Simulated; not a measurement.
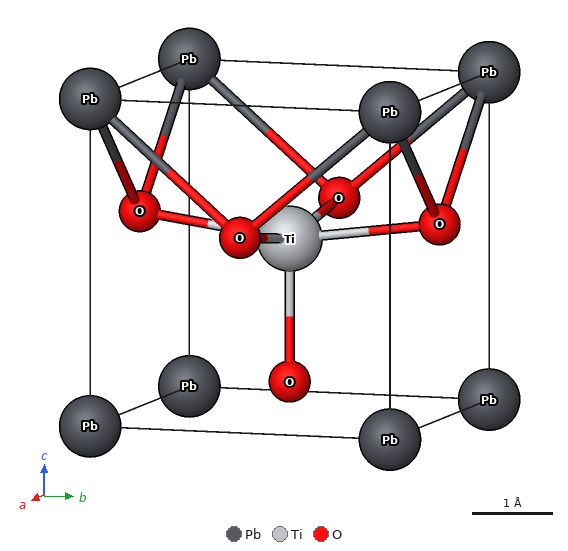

The crystal in a ball-and-stick representation, seen slightly off an axis. Lines trace the edges of the conventional unit cell.

Cell parameters: a = 3.958 Å, b = 3.958 Å, c = 4.141 Å, α = 90.00°, β = 90.00°, γ = 90.00°.

### Work out the formula from the picture.

TiPbO$_{3}$. The cell holds 1 Ti, 1 Pb, 3 O, counting shared atoms by their share.

### Determine the space group.

P4mm (No. 99), with Pb on 1a, Ti on 1b, O on 1b and O on 2c.

### What extended units do the bonds make?

The bonds build a three-dimensional framework.

Where the cell comes from: a measured structure from the Crystallography Open Database, scaled to 102.9 % of the listed volume. No relaxation was applied. A calculation with the program used it as input.

At this level of theory the cell isn't at rest (stretched, at -6 GPa), so its distances can differ from those at equilibrium, the more so the softer the solid.

Run time: the run behind this (5 atoms in its input) needed 73 s of wall time on one thread (processor not recorded). The program was a development build.
